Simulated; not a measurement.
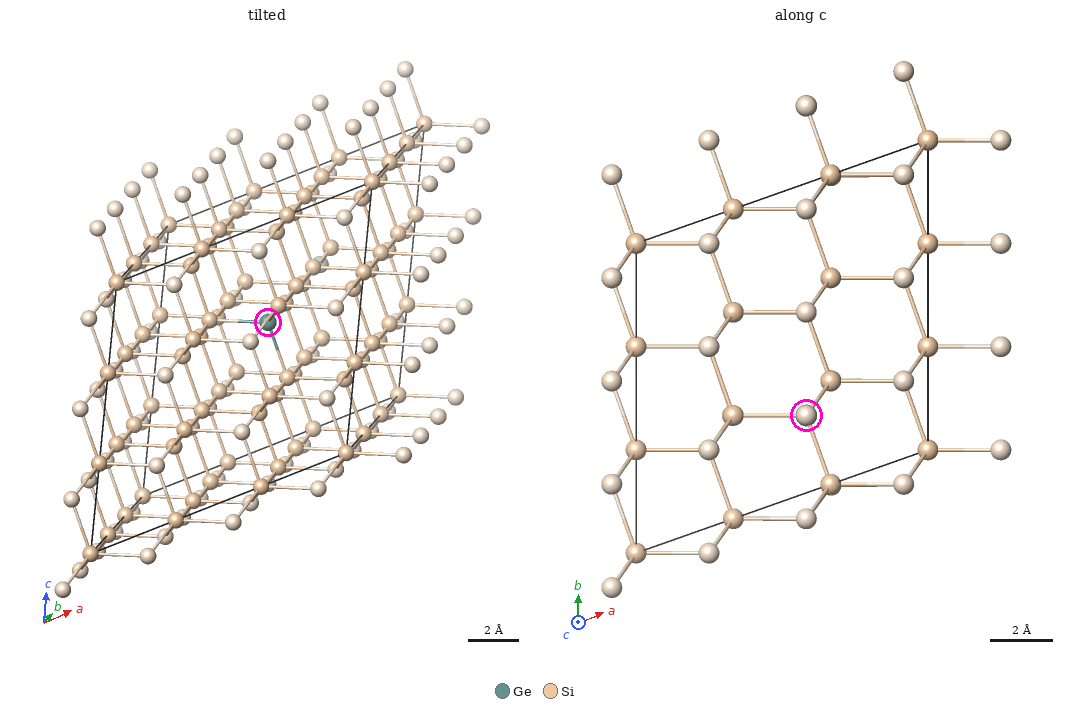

The structure above is drawn in ball-and-stick style and viewed slightly off an axis and along the c axis. The simulation cell is outlined; an atom on or near a face, edge or corner is repeated at each equivalent position. Periodic images bonded to atoms of the box are shown as well, in fainter colours.

Lattice: a = 11.60 Å, b = 11.60 Å, c = 11.60 Å, α = 60.00°, β = 60.00°, γ = 60.00°.

Bond cut-offs: Ge–Si up to 3.00 Å, Si–Si up to 2.58 Å (cut-off distances).

The composition is Si53Ge.

Question: What kind of lattice is this?

Answer: Face-centred cubic.

Question: What is the environment of the ringed atom?

Answer: It is the only germanium atom in the cell, bonded to four Si in a tetrahedral arrangement at about 2.4 Å.

Question: What kind of network do the bonds form?

Answer: The bonds build a three-dimensional framework.

Question: How many bonds does each kind of atom form?

Answer: Taking the drawn bonds, one finds coordination numbers of Si 4.

It goes back to a structure listed in the Materials Project, repeated into a supercell with a point defect put in. The atoms were relaxed in a fixed cell with the program, DFT PBE, scalar-relativistic, plane waves, PAW.

Timing: the PBE relaxation behind this (54 atoms in its input) needed 52 s of wall time on 8 threads of AMD EPYC (Zen 3), with a peak memory of 3.3 GiB. The command was `dft run input.yaml --threads 8 --pin off --max-ram 16384MiB --backend cpu --events-out ev --progress --plain --runs-dir out`. The host was shared, and the program was a development build.
